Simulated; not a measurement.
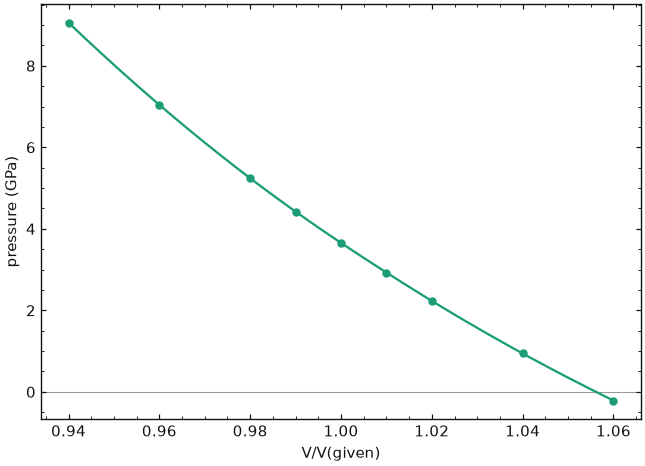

Pressure against V/V(given) for Ge, space group Fd-3m (No. 227).

V(given) is 22.64 Å³/atom.

The pressure falls from 9.056 GPa at V/V(given) 0.94 to −0.213 GPa at 1.06, and changes sign near 1.06. The volume at zero pressure from a fit of the pressures is 23.9 Å³/atom. The bulk modulus from that fit is 59.6 GPa.

Method: periodic Kohn-Sham DFT of a crystal at fixed atoms, scaled to the stated factor times the given cell; pressure positive in compression. Level: PBE.

- method: frozen-core PAW
- relativity: scalar
- k mesh: 10×10×10
- occupations: Fermi–Dirac
- smearing width: 0.05 eV
- wave cutoff: 420 eV
- PAW set: soft_2

Starting cell:
```
Ge
1.0
     0.00000    2.82877    2.82877
     2.82877    0.00000    2.82877
     2.82877    2.82877    0.00000
Ge
2
Direct
  0.50000 0.50000 0.50000
  0.75000 0.75000 0.75000
```

Limits of the calculation: small gap, it may come from the mesh.

Time and hardware: 9 timed runs behind this (inputs of 2 atoms) needed 3.5 to 30 s of wall time each (median 3.8 s), on one thread of Arm Neoverse V1. The hosts were shared, and the program was a development build.
